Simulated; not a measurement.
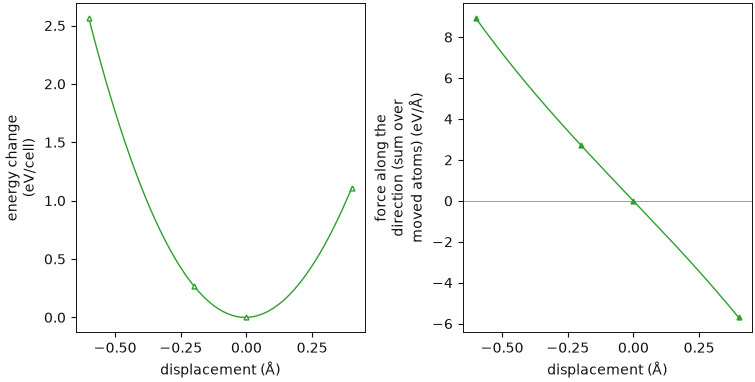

The picture above shows the energy change and force along the direction (sum over moved atoms) against displacement for Pt, space group Fm-3m (No. 225).

The given structure:
```
CELL_PARAMETERS angstrom
-3.91806 3.91806 0.00000
-3.91806 0.00000 3.91806
0.00000 3.91806 3.91806
ATOMIC_POSITIONS crystal
Pt 0.00000 0.00000 0.00000
Pt 0.50000 0.00000 0.00000
Pt 0.00000 0.50000 0.00000
Pt 0.00000 0.00000 0.50000
Pt 0.50000 0.50000 0.00000
Pt 0.50000 0.00000 0.50000
Pt 0.00000 0.50000 0.50000
Pt 0.50000 0.50000 0.50000
```

Computed with an electronic-structure code: one atom of a crystal moved along a line, all else fixed, by plane-wave density functional theory with PAW datasets, free energies less that of the undisturbed cell; scalar-relativistic. Level: PBEsol, no spin polarisation.

| setting | value |
| --- | --- |
| wave cutoff | 420 eV |
| k mesh | 14×14×14 |
| occupations | Gaussian |
| smearing width | 0.15 eV |
| k shift | (0, 0, 0) (mesh steps) |
| start | relaxed |
| moved atom | 1 |
| direction | (0, 1, 0) (Cartesian unit vector) |

**Does the undistorted structure sit at the bottom of the curve?**

Yes: the energy rises on both sides of the starting structure, which is therefore a minimum along this path.

**Read off the course of the force along the direction (sum over moved atoms).**

It falls from 8.9 eV/Å at displacement −0.6 Å to −5.7 eV/Å at 0.4 Å, and changes sign near 0.0 Å.

Run times: 4 of the runs behind this (PBEsol single point; inputs of 8 atoms) took 20 s to 4.2 min of wall time each, on 1 to 2 threads of Intel Xeon Platinum 8375C (Ice Lake) or Intel Xeon at 2.5 GHz (Skylake/Cascade Lake). Launch command of the longest: `dft run input.yaml --threads 1 --pin off --max-ram 2560MiB --backend cpu --events-out ev --progress --plain --runs-dir out`. The hosts were shared, and the program was a development build.
